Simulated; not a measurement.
## Single-point calculation, with input and output: GeS₂

- system: GeS₂ (P4₂/nmc, 6 atoms in the cell)
- method: DFT, PBE, dispersion d3bj, plane waves, PAW, spin-polarised

The structure derives from a Materials Project entry. Some settings of this run were made unusual or wrong on purpose.

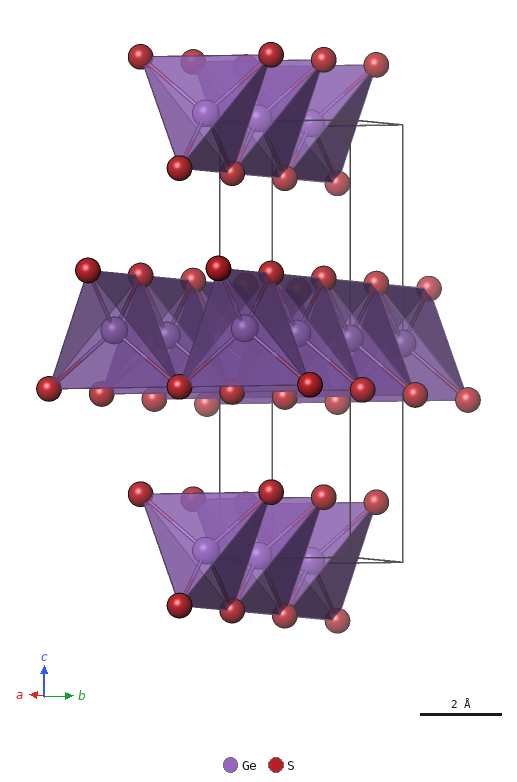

Fig. 1: The input geometry (polyhedral view of the cell of the calculation, repeated 3 × 1 × 1, seen at an oblique angle; polyhedra are completed across the faces of the cell).

The input:
```yaml
crystal:
  lattice:
    - [3.4857961965, 0.0, 0.0]
    - [0.0, 3.4857961965, 0.0]
    - [0.0, 0.0, 10.8432919438]
  atoms:
    - { symbol: Ge, position: [0.0, 0.0, 0.5] }
    - { symbol: Ge, position: [0.5, 0.5, 0.0] }
    - { symbol: S, position: [0.0, 0.5, 0.8686580746] }
    - { symbol: S, position: [0.0, 0.5, 0.3686580746] }
    - { symbol: S, position: [0.5, 0.0, 0.6313419254] }
    - { symbol: S, position: [0.5, 0.0, 0.1313419254] }
basis:
  ecutwfc: 420
kpoints:
  mp_grid: { grid: [8, 8, 4] }
hamiltonian:
  xc: pbe
  dispersion: d3bj
scf:
  occupations: { method: gaussian, width: 0.05 }
  max_iter: 75
output:
  forces: true
  eigenvalues: true
  stress: true
magnetization:
  spin_polarized: true
  initial_magnetization: 40
```

Hardware: 1 thread of Arm Neoverse V1, 24 GiB of memory available, shared host.

Command:
```bash
dft run input.yaml --threads 1 --pin off --max-ram 2560MiB --backend cpu --events-out ev --progress --plain --runs-dir out
```

The program's output:
```
Engine: dft, aarch64-unknown-linux-gnu
Pseudopotentials: kind: paw
Pseudopotential: Ge, paw, valence charge 14, recommended cutoff 420 eV (normal), Ge.paw
Pseudopotential: S, paw, valence charge 6, recommended cutoff 420 eV (normal), S.paw
Functional definition: PBE
  parameter kappa = 0.804
  parameter beta = 0.06672455060314922
  exchange = pbe_x(kappa = kappa, mu = beta*pi^2/3)
  correlation = pbe_c(beta = beta)
Crystal: 6 atoms, lattice volume = 131.754 Å³
Basis set: ecut = 420 eV, 2545 PW (Γ), exchange–correlation on 48×48×150 points (8 copies of the dense FFT grid, shifted against one another)
Bands: 56, of which v1, the nominal top of the filled ones, is band 26 counted from 1 (25 counted from 0)
Symmetry: 16 space group operations
Space group: P42/nmc (ITA 137), of the structure as read, at distance tolerance 5.1e-5 Å
Magnetic group: BNS 137.507 (UNI 1167), of the structure as read, at distance tolerance 5.1e-5 Å
k-points: 45 of 256
Non-local potential: Ge, projectors of the file, l = 0: 2, l = 1: 2, l = 2: 3, l = 3: 1
Non-local potential: S, projectors of the file, l = 0: 2, l = 1: 2, l = 2: 2
PAW form: soft (Blöchl's): semilocal exchange-correlation on the pseudo side does not see the compensation charge
PAW one-centre angular grid: Ge, 590 points (default); XC on 64 Gauss nodes
PAW one-centre angular grid: S, 110 points (default); XC on 64 Gauss nodes
Initial density: superposition of atomic densities (chi_scale 0.1, normalization cell, long waves kept (reshape's long-wave potential 0.03 eV rms))
Starting moments: Σ|m| = 40 μB on 6 of 6 sites
Initial wavefunctions: pseudopotential atomic-orbital guess
Functional: x = pbe(κ = 0.804, μ = 0.2195149727645171), c = pbe(β = 0.06672455060314922)
SCF iter   1: F=—  HF=-11899.976548 eV  |F-HF|=—  |Δ(HF+E_count)|=         —  Δρ=3.69e-1 (↑3.69e-1 ↓6.98e-2)  dr2=9.15e1  dr2_m=5.67e1  M=40.000 μB ∫|m|=40.000 μB  β_m=1.00  ethr=3.10e-3  ⟨swp⟩=9.2  Hψ=25093  notcnv=0  defer=12
preconditioner: auto → Kerker (q_TF=auto, 2.337 Å⁻¹)  [metal: Δε(μ)=0.008 eV  Ē_g=n/a eV  σ=0.050 eV  W_gap=0.09  n_scr=28 (ndim 8)  ℏωp=17.3 eV  f_vac=0.000  D(μ)=77.68/eV (n_scr^D=2446)]
spin=Collinear: Kerker preconditioning applied to the charge; magnetization (m = ρ↑ − ρ↓) channel mixes plain (no charge-response kernel on spin).
SCF iter   2: F=—  HF=-12143.823996 eV  |F-HF|=—  |Δ(HF+E_count)|=         —  Δρ=2.66e-1 (↑1.75e-1 ↓2.66e-1)  dr2=2.19e1  dr2_m=5.70e1  M=7.906 μB ∫|m|=7.921 μB  β_m=0.30  ethr=3.10e-3  ⟨swp⟩=3.7  Hψ=16508  notcnv=0  defer=499
Mixer restart at iter 2: flushing history
SCF iter   3: F=—  HF=-12167.061945 eV  |F-HF|=—  |Δ(HF+E_count)|=    2.32e1  Δρ=1.89e-1 (↑1.40e-1 ↓1.89e-1)  dr2=4.27e0  dr2_m=3.21e1  M=3.981 μB ∫|m|=4.049 μB  β_m=0.30  ethr=3.10e-3  ⟨swp⟩=3.8  Hψ=12696  notcnv=0  defer=669
SCF iter   4: F=—  HF=-12180.625335 eV  |F-HF|=—  |Δ(HF+E_count)|=    1.36e1  Δρ=1.33e-1 (↑1.11e-1 ↓1.33e-1)  dr2=1.06e0  dr2_m=1.78e1  M=2.111 μB ∫|m|=2.248 μB  β_m=0.30  ethr=3.10e-3  ⟨swp⟩=2.6  Hψ=10275  notcnv=0  defer=728
SCF iter   5: F=—  HF=-12190.563264 eV  |F-HF|=—  |Δ(HF+E_count)|=    9.94e0  Δρ=9.42e-2 (↑8.93e-2 ↓9.42e-2)  dr2=4.46e-1  dr2_m=1.01e1  M=0.557 μB ∫|m|=1.020 μB  β_m=0.30  ethr=2.03e-3  ⟨swp⟩=2.9  Hψ=8364  notcnv=0  defer=728
SCF iter   6: F=—  HF=-12196.266012 eV  |F-HF|=—  |Δ(HF+E_count)|=    5.70e0  Δρ=6.78e-2 (↑6.78e-2 ↓6.33e-2)  dr2=9.99e-2  dr2_m=5.17e0  M=0.234 μB ∫|m|=0.701 μB  β_m=0.30  ethr=8.57e-4  ⟨swp⟩=2.6  Hψ=9966  notcnv=0  defer=730
SCF iter   7: F=—  HF=-12198.830484 eV  |F-HF|=—  |Δ(HF+E_count)|=    2.56e0  Δρ=4.76e-2 (↑4.65e-2 ↓4.76e-2)  dr2=1.16e-1  dr2_m=2.65e0  M=0.007 μB ∫|m|=0.497 μB  β_m=0.30  ethr=1.92e-4  ⟨swp⟩=2.7  Hψ=10562  notcnv=0  defer=726
Mixer restart at iter 7: flushing history
spin-set hold released at iteration 7 (site moments contracting): the magnetisation degrees of freedom join the quasi-Newton model from the next iteration; the mixer history was flushed
SCF iter   8: F=—  HF=-12200.195394 eV  |F-HF|=—  |Δ(HF+E_count)|=    1.36e0  Δρ=3.38e-2 (↑3.28e-2 ↓3.38e-2)  dr2=7.30e-2  dr2_m=1.33e0  M=0.000 μB ∫|m|=0.381 μB  β_m=0.65  ethr=1.92e-4  ⟨swp⟩=2.2  Hψ=6805  notcnv=0  defer=731
SCF iter   9: F=—  HF=-12201.498793 eV  |F-HF|=—  |Δ(HF+E_count)|=    1.30e0  Δρ=1.27e-3 (↑1.27e-3 ↓1.25e-3)  dr2=6.02e-3  dr2_m=1.14e-3  M=0.000 μB ∫|m|=0.062 μB  β_m=0.75  ethr=1.40e-4  ⟨swp⟩=3.0  Hψ=9054  notcnv=0  defer=731
SCF iter  10: F=—  HF=-12201.501494 eV  |F-HF|=—  |Δ(HF+E_count)|=   2.70e-3  Δρ=6.36e-4 (↑6.36e-4 ↓5.92e-4)  dr2=2.30e-3  dr2_m=2.07e-4  M=0.000 μB ∫|m|=0.027 μB  β_m=0.88  ethr=1.16e-5  ⟨swp⟩=2.7  Hψ=7216  notcnv=0  defer=730
SCF iter  11: F=—  HF=-12201.502678 eV  |F-HF|=—  |Δ(HF+E_count)|=   1.18e-3  Δρ=2.72e-4 (↑2.71e-4 ↓2.72e-4)  dr2=5.72e-4  dr2_m=5.09e-6  M=0.000 μB ∫|m|=0.005 μB  β_m=0.78  ethr=4.42e-6  ⟨swp⟩=2.1  Hψ=6483  notcnv=0  defer=730
SCF iter  12: F=—  HF=-12201.502620 eV  |F-HF|=—  |Δ(HF+E_count)|=   5.85e-5  Δρ=1.16e-4 (↑1.11e-4 ↓1.16e-4)  dr2=8.11e-5  dr2_m=8.62e-6  M=0.000 μB ∫|m|=0.004 μB  β_m=0.89  ethr=1.10e-6  ⟨swp⟩=2.0  Hψ=6569  notcnv=0  defer=730
SCF iter  13: F=—  HF=-12201.508043 eV  |F-HF|=—  |Δ(HF+E_count)|=   5.42e-3  Δρ=2.20e-5 (↑1.82e-5 ↓2.20e-5)  dr2=3.55e-6  dr2_m=1.23e-7  M=0.000 μB ∫|m|=0.001 μB  β_m=0.94  ethr=1.56e-7  ⟨swp⟩=2.0  Hψ=5843  notcnv=0  defer=730
SCF iter  14: F=—  HF=-12201.508044 eV  |F-HF|=—  |Δ(HF+E_count)|=   1.49e-6  Δρ=7.27e-6 (↑6.98e-6 ↓7.27e-6)  dr2=6.11e-7  dr2_m=5.28e-9  M=0.000 μB ∫|m|=0.000 μB  β_m=0.97  ethr=6.83e-9  ⟨swp⟩=2.0  Hψ=5139  notcnv=0  defer=730
SCF iter  15: F=—  HF=-12201.508044 eV  |F-HF|=—  |Δ(HF+E_count)|=   2.54e-7  Δρ=2.16e-6 (↑1.86e-6 ↓2.16e-6)  dr2=2.00e-8  dr2_m=1.94e-9  M=0.000 μB ∫|m|=0.000 μB  β_m=0.99  ethr=1.92e-10  ⟨swp⟩=10.8  Hψ=22405  notcnv=0
SCF iter  16: F=—  HF=-12201.508044 eV  |F-HF|=—  |Δ(HF+E_count)|=   2.23e-8  Δρ=4.62e-7 (↑4.62e-7 ↓4.29e-7)  dr2=1.10e-9  dr2_m=8.91e-11  M=0.000 μB ∫|m|=0.000 μB  β_m=0.99  ethr=3.85e-11  ⟨swp⟩=3.0  Hψ=9205  notcnv=0
SCF iter  17: F=-12201.508044 eV  HF=-12201.508044 eV  |F-HF|=1.47e-10  |Δ(HF+E_count)|=   1.74e-9  Δρ=1.24e-7 (↑1.24e-7 ↓1.15e-7)  dr2=1.09e-10  dr2_m=8.80e-13  M=0.000 μB ∫|m|=0.000 μB  ethr=2.11e-12  ⟨swp⟩=2.0  Hψ=7761  notcnv=0
SCF 1 converged in 17 iterations: F = -12201.508044 eV  dr2 = 1.09e-10
  greatest PAW one-centre occupation: 0.998 electrons in one spin orbital (limit 2), on the Ge atom at site 1 (counted from 0), in its partial waves of l = 2
```

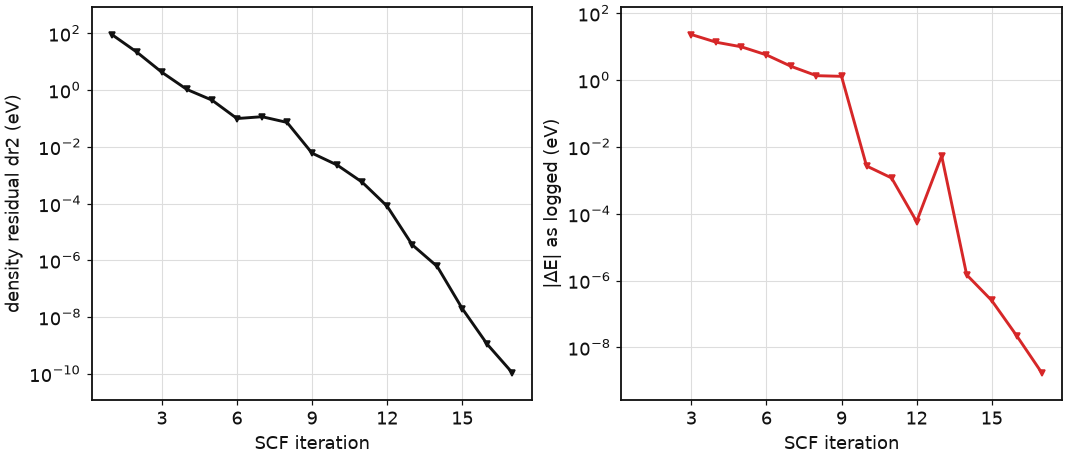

Fig. 2: Convergence of the self-consistent field: density residual dr2 and size of the energy change against the SCF iteration. The residual falls almost steadily, with no more than small rises.

```
WARN: the starting moments were not kept: the SCF closed with an absolute magnetisation of 1.5e-6 μB, where they sum to 40 μB in size (6 sites). That is at most 0.1 of that sum. Measured as dr2_m measures the in/out step, that magnetisation stands 1.7e-13 eV from none, at or under the dr2_threshold of 1.0e-7 eV: it is no larger than a step whose dr2_m would equal this threshold. The system may hold no moment; this SCF shows only that its start led to no more than that. To try another start: raise the starting moments (crystal.atoms[].spin, magnetization.per_species, magnetization.initial_magnetization, or on a non-collinear deck that types none of these the spinor_matrix: blocks that start its atoms; where the total moment is fixed, keep their sum and leave initial_magnetization as it is; typed ones take the place of any that the run laid by itself, positive ones on a crystal's lanthanoids without a Hubbard term where scf.initial_density.shell_occupations: [] is typed) or, if the notice of its spin-set hold's release reads "site moments contracting" or "site moments show no strong build", lengthen the hold (scf.mixing.spin_hold: { on: { confirm: 4 } }). Each may lead to a state that holds a moment. A second SCF, from the converged charge density, with the starting moments and any scf.initial_density.shell_occupations laid on it anew, would have followed, and was not run: the deck does not ask for one (magnetization.retry_lost_moments is false, the default). To let it run, set magnetization.retry_lost_moments: true and run the deck again, where that key's refused combinations let it; where memory then withholds it, that run's warning says so.
SCF converged after 17 iterations
Magnetization: 0.0000 μB (26.0000 up, 26.0000 down)
Absolute magnetization: 0.0000 μB (∫|ρ↑−ρ↓|, with the PAW one-centre terms)
Spin contamination: 0.0000 ħ² per cell (⟨S²⟩ above its minimum at these occupations)
Per-site moments (μB) at R_I (Å): [(2.6944083473258976e-8, 0.9284438676442784), (2.6944083346160544e-8, 0.9284438676442786), (-1.2335084346399744e-7, 0.9284438676442786), (-1.2335084339957015e-7, 0.9284438676442784), (-1.233508434448655e-7, 0.9284438676442786), (-1.233508433619628e-7, 0.9284438676442786)]
Free energy (F): -12201.508044 eV
Harris-Foulkes:  -12201.508044 eV  (|F-HF|=1.47e-10)
Internal energy: -12201.508044 eV  (E = F + TS)
E sigma→0 (E₀):  -12201.508044 eV
Fermi energy:    6.300755 eV
--- Per-component energies (eV) ---
  E_band       = -390.360644
  E_kinetic    = 647.347144
  E_local      = -6324.673057  (includes V_loc(G=0)·N_el)
  E_nonlocal   = 956.456689
  E_hartree    = 2729.556887
  E_xc         = -537.381676
  E_vxc        = -476.115515  (∫ρ·V_xc dr)
  E_paw        = -6445.154323  (= ΣΔE_a)
  E_vpaw       = -652.490028  (= ΣTr[D̂ρ^β])
  E_aug_tail   = 0.000625  (compensation charges beyond the density's cutoff)
  E_ewald      = -3225.947103
  E_disp       = -1.713230  (pairwise vdW)
  E_smearing   = -0.000000  (= −TS)
  E_closure    = 0.000000  (closes the sum)
  Σ components = -12201.508044   (vs F -12201.508044, Δ=0.00e0)
--- Forces (eV/Å), atoms counted from 1 ---
  atom   1  Ge     0.00000000     0.00000000     0.00000000
  atom   2  Ge     0.00000000     0.00000000    -0.00000000
  atom   3  S     -0.00000000     0.00000000     0.00071817
  atom   4  S      0.00000000     0.00000000     0.00071817
  atom   5  S     -0.00000000     0.00000000    -0.00071817
  atom   6  S      0.00000000     0.00000000    -0.00071817
  max |Σ_I F_I| component: 2.78e-17 eV/Å
--- Stress (GPa, compression-positive) ---
        0.015136       0.000000       0.000000
        0.000000       0.015136       0.000000
        0.000000       0.000000      -0.004514
  P = ⅓ Tr σ = 0.0086 GPa (0.086 kbar)
--- Band table (eV; the first three rows and the last of 90) ---
  k-point 0 ↑: bands = ["-19.3356", "-19.3356", "-19.3197", "-19.3197", "-19.3197", "-19.3197", "-19.2994", "-19.2993", "-19.2582", "-19.2582", "-9.0989", "-8.8573", "-7.2294", "-6.6977", "-0.9962", "0.2473", "2.5633", "2.5633", "2.7315", "2.7895", "2.7895", "4.7289", "5.0510", "5.0510", "5.5875", "5.5875", "6.8244", "7.6126", "7.9346", "8.0011", "11.1489", "11.1489", "11.6502", "12.0628", "12.0628", "12.3275", "12.4665", "13.0023", "13.8711", "15.8383", "16.1372", "17.4444", "17.4444", "18.0210", "18.4280", "18.5369", "18.6411", "18.8346", "19.5648", "19.9692", "19.9692", "20.3248", "20.3248", "20.3510", "21.6019", "21.6019"]
  k-point 1 ↑: bands = ["-19.3356", "-19.3356", "-19.3197", "-19.3197", "-19.3197", "-19.3197", "-19.2993", "-19.2993", "-19.2582", "-19.2582", "-9.0691", "-8.8999", "-7.1479", "-6.7739", "-0.8488", "0.0058", "2.5754", "2.5754", "2.7731", "2.7731", "3.0384", "4.3904", "5.0936", "5.0936", "5.5435", "5.5435", "7.0755", "7.6672", "7.8197", "7.9448", "11.2428", "11.2428", "11.6753", "11.9512", "11.9512", "12.1468", "12.6319", "13.0990", "13.8992", "15.2851", "16.4535", "17.6640", "17.6640", "18.0648", "18.1075", "18.3433", "18.9638", "19.1968", "19.1968", "19.4001", "19.6995", "20.2456", "21.0262", "21.0262", "21.4932", "21.6134"]
  k-point 2 ↑: bands = ["-19.3356", "-19.3356", "-19.3197", "-19.3197", "-19.3197", "-19.3197", "-19.2993", "-19.2993", "-19.2582", "-19.2582", "-8.9906", "-8.9906", "-6.9584", "-6.9584", "-0.4615", "-0.4615", "2.5897", "2.5897", "2.7545", "2.7545", "3.7034", "3.7034", "5.1463", "5.1463", "5.4895", "5.4895", "7.5050", "7.5050", "7.8046", "7.8046", "11.3796", "11.3796", "11.7973", "11.7973", "11.8391", "11.8391", "12.9687", "12.9687", "14.3877", "14.3877", "17.2383", "17.2383", "18.0826", "18.0826", "18.1863", "18.1863", "18.5496", "18.5496", "19.6208", "19.6208", "19.9848", "19.9848", "21.4566", "21.4566", "21.5077", "21.5077"]
  k-point 44 ↓: bands = ["-19.3381", "-19.3381", "-19.3381", "-19.3381", "-19.2867", "-19.2867", "-19.2833", "-19.2833", "-19.2731", "-19.2731", "-6.3264", "-6.3264", "-6.3264", "-6.3264", "-3.6290", "-3.6290", "0.4934", "0.4934", "2.4393", "2.4393", "2.4393", "2.4393", "2.8493", "2.8493", "3.8362", "3.8362", "7.7580", "7.7580", "8.9420", "8.9420", "8.9420", "8.9420", "11.6818", "11.6818", "14.5981", "14.5981", "15.7037", "15.7037", "15.7037", "15.7037", "16.4168", "16.4168", "18.4818", "18.4818", "20.0109", "20.0109", "20.0109", "20.0109", "21.2087", "21.2087", "22.5995", "22.5995", "22.5995", "22.5995", "22.7218", "22.7218"]
```

Outcome:

| quantity | value |
| --- | --- |
| outcome | converged |
| space group (tolerance 0.01 Å) | P4₂/nmc (137) |
| electrons treated | 52 |
| free energy | −12201.5080 eV |
| Fermi energy | 6.301 eV |
| gap on the k-point mesh | 1.05 eV |
| net moment of the cell | 0.00 μB |
| integrated absolute moment | 0.00 μB |
| pressure | 0.01 GPa |
| largest force (length of the vector) | 0.001 eV/Å |
| wall time | 64 s |
| peak memory | 0.66 GiB |

Remarks:

This input holds a deliberate fault: an impossible spin (`magnetization`). It hardly changed the energy here: the run converged to that of the sound run within 1 meV per atom. The program warns: some starting moments were not kept.
